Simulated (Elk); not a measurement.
# MgSe: 7 runs along one coordinate

System: MgSe (Fm-3m, 2 atoms in the cell).
Method: Kohn-Sham DFT of a periodic cell, PBEsol, APW+lo converged, no spin polarisation (Elk 11.2.3 (patched build)).

The 7 runs differ only in the geometry, by an even scaling of the cell at fixed fractional positions. The structure derives from an entry of the Crystallography Open Database.

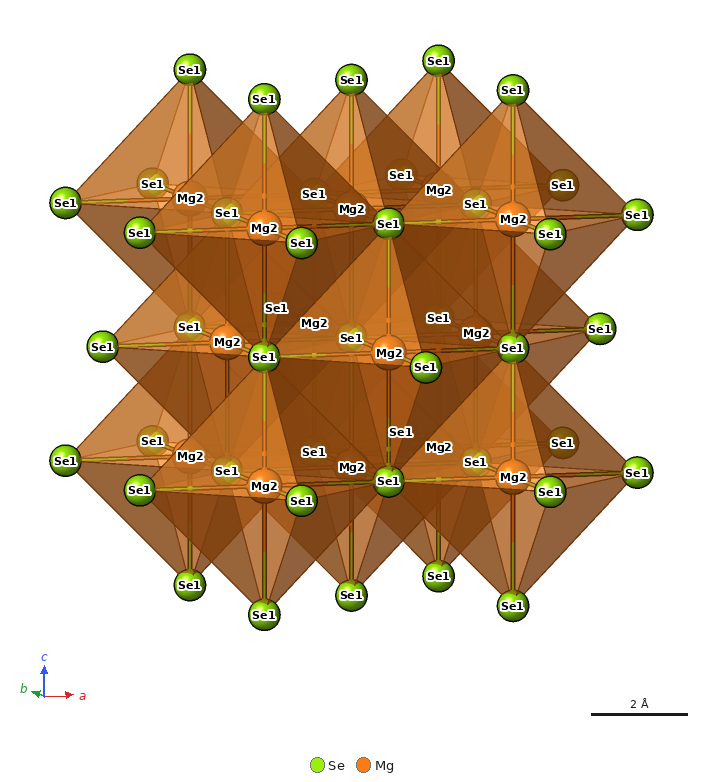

Figure 1. The structure of run 4 (polyhedral view of the cell 4 times as large as that of the calculation, set on its symmetry axes, seen slightly off an axis; polyhedra are completed across the faces of the cell; atoms are numbered from 1 in the order of the input). An atom can appear more than once, as a periodic image.

## Input of run 4
```
tasks
  0

xctype
  22

rgkmax
  10.0

gmaxvr
  20.0

lmaxapw
  10

lmaxo
  8

nrmtscf
  1.5

nxlo
  2

lorbcnd
  .true.

nempty
  8

epspot
  1e-06

epsengy
  1e-05

maxscl
  120

stype
  3

swidth
  0.001837466

tforce
  .true.

sppath
  './'

avec
  0.00000000000 5.15044855267 5.15044855267
  5.15044855267 0.00000000000 5.15044855267
  5.15044855267 5.15044855267 0.00000000000

atoms
  2
  'Se.in'
  1
  0.5000000000 0.5000000000 0.5000000000   0.000 0.000 0.000
  'Mg.in'
  1
  0.0000000000 0.0000000000 0.0000000000   0.000 0.000 0.000

ngridk
  8 8 8
```

Command:
```bash
OMP_NUM_THREADS=2 elk
```

Run 6 differs from it as follows:
```diff
-  0.00000000000 5.15044855267 5.15044855267
-  5.15044855267 0.00000000000 5.15044855267
-  5.15044855267 5.15044855267 0.00000000000
+  0.00000000000 5.21822538500 5.21822538500
+  5.21822538500 0.00000000000 5.21822538500
+  5.21822538500 5.21822538500 0.00000000000
```

## Results, with one run withheld

```csv
run,volume per atom (Å³),"free energy per atom, from the lowest run given (meV)",gap on the mesh (eV)
1,19.031,15.95,1.87
2,19.436,6.75,1.84
3,19.841,1.57,1.80
4,20.246,0.00,1.77
5,20.651,1.71,1.74
6,21.056,?,?
7,21.461,13.68,1.68
```

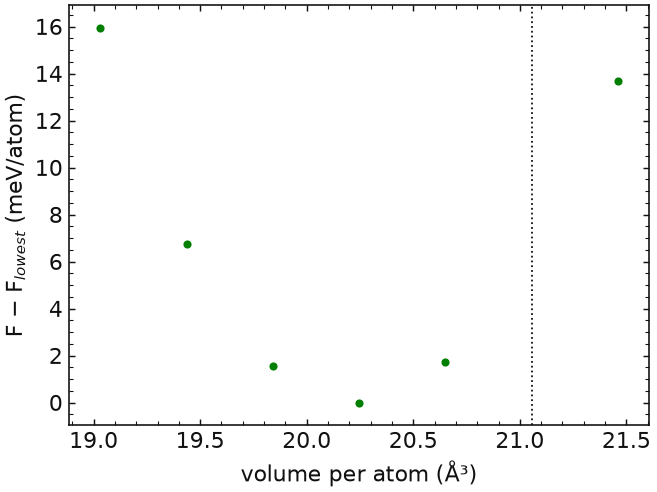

Figure 2. Free energy per atom of the runs given; the dotted line marks run 6.

What should run 6 give?

A cubic polynomial in V^(−2/3) (the Birch–Murnaghan form), fitted to the 6 runs given, misses them by under 0.01 meV per atom. With x = V^(−2/3) − 0.13534 Å⁻², it reads F = 0.21658 + 660.92 x + 5.0757e+05 x² + 2.2355e+05 x³ (meV per atom). At run 6 it gives 6.36 meV per atom, and the run itself gives 6.37. The fit has its minimum at 20.230 Å³ per atom, where V d²F/dV² gives 64.8 GPa: the bulk modulus at this level, since symmetry fixes the shape and the positions. The gap on the mesh goes, without turning, from 1.87 eV in run 1 to 1.68 eV in run 7; run 6 has 1.71 eV. These are gaps of this functional on this mesh, which can miss the band edges; they aren't the measured gap.

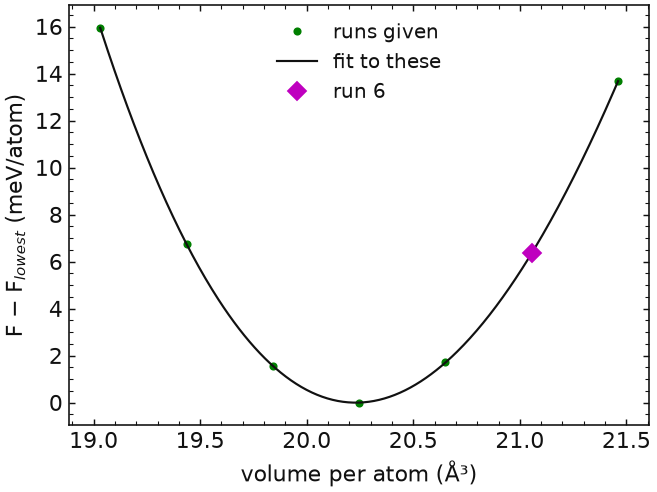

Figure 3. The fit and the withheld run.

## End of the output (run 6)
```
[...]

Charges :
 core                        :    20.00000000
 valence                     :    26.00000000
 interstitial                :    2.992401221
 muffin-tins (core leakage)
  species : 1 (Se)
   atom 1                    :    32.60033613     (  0.5835997781E-04)
  species : 2 (Mg)
   atom 1                    :    10.40726265     ( -0.3406489077E-06)
 total in muffin-tins        :    43.00759878
 total calculated charge     :    45.99993367
 total charge                :    46.00000000
 error                       :   0.6633022485E-04

┌──────────────────────────────┐
│ Self-consistent loop stopped │
└──────────────────────────────┘

Wrote STATE.OUT

Warning : forces can be off the total's slope at a low rgkmax or by a GGA

Forces :
 species :    1 (Se)
  atom :    1
   Hellmann-Feynman          :     0.00000000   -0.00000000    0.00000000
   IBS                       :    -0.00000000    0.00000000   -0.00000000
   total force               :    -0.00000000    0.00000000   -0.00000000
   total magnitude           :     0.00000000
 species :    2 (Mg)
  atom :    1
   Hellmann-Feynman          :     0.00000000    0.00000000    0.00000000
   IBS                       :    -0.00000000   -0.00000000   -0.00000000
   total force               :     0.00000000   -0.00000000    0.00000000
   total magnitude           :     0.00000000
```

The program warns: forces can be off the total's slope: 2 to 8 per cent in diamond at rgkmax 7 and under, 4e-4 Ha/bohr in iron by PBE: check them with a larger rgkmax.

Run times: 7 timed runs behind this (PBEsol equation of state; inputs of 2 atoms) needed 32 to 40 s of wall time each (median 36 s), on 2 threads of Arm Neoverse V2. The hosts were shared with other jobs, which can slow a run.
